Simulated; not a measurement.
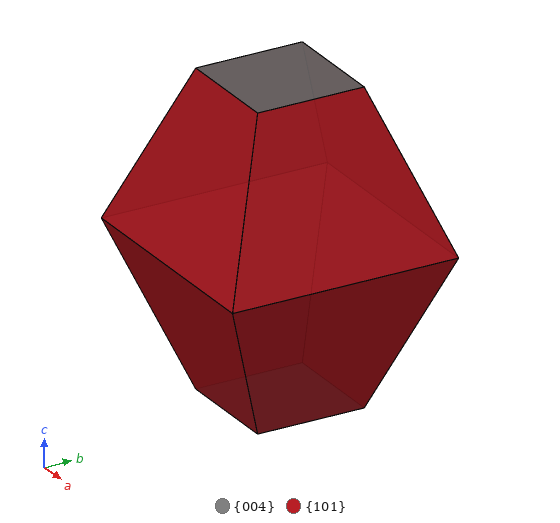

SnO2, space group I4_1/amd (No. 141), a = 4.000 Å, b = 4.000 Å, c = 10.247 Å, α = 90.00°, β = 90.00°, γ = 90.00°. The shape was computed with the Donnay–Harker form of the Bravais–Friedel law: planes with larger spacing d grow more slowly and so show as larger faces; centring, glide planes and screw axes halve or divide d. The structure is the input geometry of an electronic-structure calculation and need not be at equilibrium. Forms under 0.4 % of the area are left out.

**How many faces does the whole crystal have, by form?**

10 faces: 8 of {101} and 2 of {004}.

**Which form makes up most of the surface, and how much?**

{101}, with 8 faces and about 91 % of the area; its spacing is d = 3.726 Å.

**List the forms with their spacings and shares.**

| form | faces | d (Å) | share of area (%) |
| --- | --- | --- | --- |
| {101} | 8 | 3.726 | 90.6 |
| {004} | 2 | 2.562 | 9.4 |

The PBE single point behind this (18 atoms in its input) took 3 s (wall time) on 4 threads of Arm Neoverse V1, with a peak memory of 0.69 GiB. The host was shared, so the time is rough. The program was a development build.
